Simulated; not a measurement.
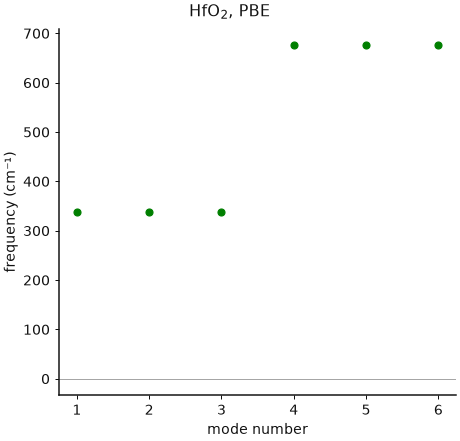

Plotted: zone-centre optical phonon frequencies (the three acoustic modes are left out) for HfO₂, space group Fm-3m (No. 225).

Starting cell:
```yaml
crystal:
  lattice:
    - [0.00000, 2.44471, 2.44471]
    - [2.44471, 0.00000, 2.44471]
    - [2.44471, 2.44471, 0.00000]
  atoms:
    - { symbol: Hf, position: [0.00000, 0.00000, 0.00000] }
    - { symbol: O, position: [0.25000, 0.25000, 0.25000] }
    - { symbol: O, position: [0.75000, 0.75000, 0.75000] }
```

Computed with an electronic-structure code: harmonic phonon frequencies at the zone centre with atoms at rest in the given cell, without the long-range term of polar modes, the three translations left out, imaginary frequencies are negative; plane waves with PAW datasets, Γ-centred k mesh. Level: PBE, no spin polarisation.

- wave cutoff: 420 eV
- k mesh: 8×8×8
- occupations: fixed
- pressure: 40 GPa
- phonon method: linear response

Is the structure dynamically stable by these modes?

No frequency is imaginary, so the structure is stable to these displacements (zone-boundary modes weren't tested here).

What is the highest frequency?

The highest mode lies at 675.6 cm⁻¹ (without the field of polar modes).

The computed values:

| frequency (cm⁻¹) |
| --- |
| 338.1 |
| 338.1 |
| 338.1 |
| 675.6 |
| 675.6 |
| 675.6 |

Time and hardware: the PBE phonon run behind this needed 15 s on one thread of AMD EPYC 9R45 (Zen 5), with a peak memory of 0.63 GiB. The command was `dft run input.yaml --threads 1 --pin off --max-ram 3072MiB --backend cpu --events-out ev --progress --plain --runs-dir out`. The host was shared with other jobs. The program was a development build.
